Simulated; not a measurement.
System: GaP, space group R-3m (No. 166), 4 atoms in the cell.

```cif
data_structure
_symmetry_space_group_name_H-M 'R-3m:H'
_symmetry_Int_Tables_number 166
_cell_length_a 3.8846
_cell_length_b 3.8846
_cell_length_c 19.3051
_cell_angle_alpha 90.000
_cell_angle_beta 90.000
_cell_angle_gamma 120.000
_cell_volume 252.28
loop_
_atom_site_label
_atom_site_type_symbol
_atom_site_symmetry_multiplicity
_atom_site_Wyckoff_symbol
_atom_site_fract_x
_atom_site_fract_y
_atom_site_fract_z
_atom_site_occupancy
Ga1 Ga 6 c 0.66667 0.33333 0.76892 1
P1 P 6 c 0.33333 0.66667 0.72417 1
```

Computed with an electronic-structure code: DFT r2SCAN, scalar-relativistic, plane waves, PAW, no spin polarisation, 12×12×12 k mesh, Gaussian smearing of 0.02 eV.

What does the calculation give for the electronic structure? The path is Γ–T–H2|H0–L–Γ–S0|S2–F–Γ.

A semiconductor. The gap along this path is 1.05 eV and indirect, from the valence-band top at Γ to the conduction-band bottom at F; the smallest direct gap is 1.49 eV, between Γ and T. Two bands meet at the valence-band top at Γ: it is doubly degenerate (spin aside). The top valence band spans 1.8 eV and the lowest conduction band 2.2 eV. The direct gaps are 1.50 eV at Γ, 1.78 eV at T and 1.60 eV at F.

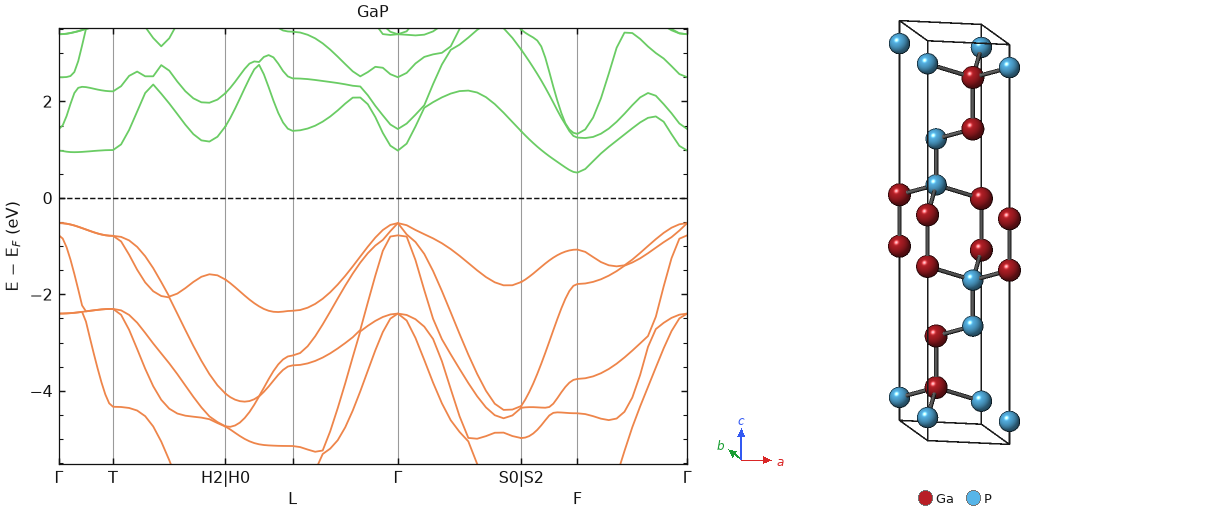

Band structure, beside the structure. Energies are counted from the Fermi level.

The r2SCAN single point behind this (4 atoms in its input) took 4.1 min (wall time) on one thread of Intel Xeon Platinum 8259CL (Skylake/Cascade Lake), with a peak memory of 1.3 GiB. The command was `dft run input.yaml --threads 1 --pin off --max-ram 2560MiB --backend cpu --events-out ev --progress --plain --runs-dir out`. The host was shared, so the time is rough. The program was a development build.
